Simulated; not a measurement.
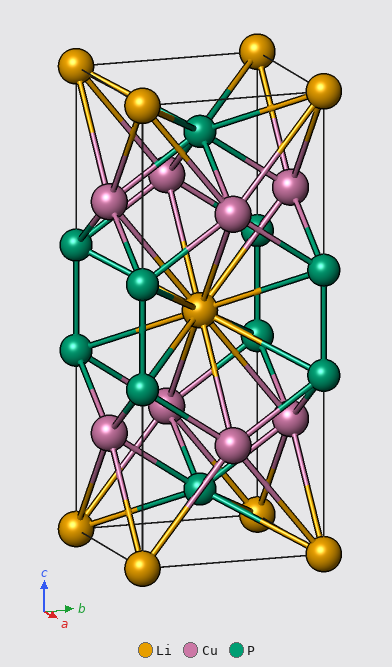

Crystal structure, ball-and-stick style, seen slightly off an axis. The conventional unit cell is drawn as a box. Cell: a = 3.84 Å, b = 3.84 Å, c = 9.43 Å, α = 90.00°, β = 90.00°, γ = 90.00°.

The structure was taken from a structure as deposited in the Crystallography Open Database. Earlier steps of the study, as a rule a relaxation of our own, may have changed the cell and positions, so they can lie some per cent off the listed ones. A calculation with the program used it as input.

**What can be read from this drawing?**

It has the composition LiCu2P2. Its lattice is body-centred tetragonal, its space group I4/mmm (No. 139). In terms of structure types, this is ThCr₂Si₂ type. Counting shared atoms by their share gives 2 Li, 4 Cu, 4 P, or 10 atoms. Li bonds to eight Cu and eight P (about 3.0 Å to Cu, 2.9 Å to P). Each P atom is coordinated by four Cu, four Li and one P (about 2.3 Å to Cu, 2.9 Å to Li, 2.1 Å to P). Not all metal-metal contacts are counted. The bonds build a three-dimensional framework.

Level of theory and settings: DFT PBEsol, scalar-relativistic, plane waves, PAW, 420 eV cutoff, k-points about 0.17 Å⁻¹ apart, Gaussian smearing of 0.1 eV, no spin polarisation.

**Does it come out as a metal, or with a gap?**

A metal: bands cross the Fermi level.

**Give the Bader charge of each element.**

Li +0.89 e; Cu +0.14 e; P -0.59 e.

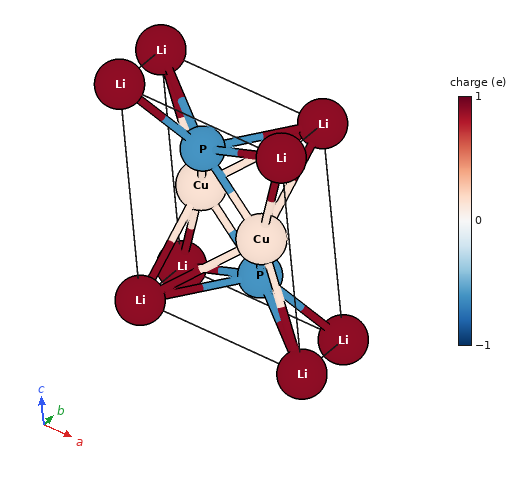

The atoms coloured by those charges. The run's cell of 5 atoms is drawn in a reduced setting, so axes and origin can differ from the first picture.

**Does this geometry sit at a stationary point of the energy?**

Yes. All forces vanish to within 0.01 eV/Å. The pressure is 0.0 GPa, close to zero.

Run time: a run of the PBEsol single point behind this (5 atoms in its input) took 3 min of wall time on one thread of Arm Neoverse V1, with a peak memory of 1.2 GiB. Launch command: `dft run input.yaml --threads 1 --pin off --max-ram 2560MiB --backend cpu --events-out ev --progress --plain --runs-dir out`. The host was shared, and the program was a development build.
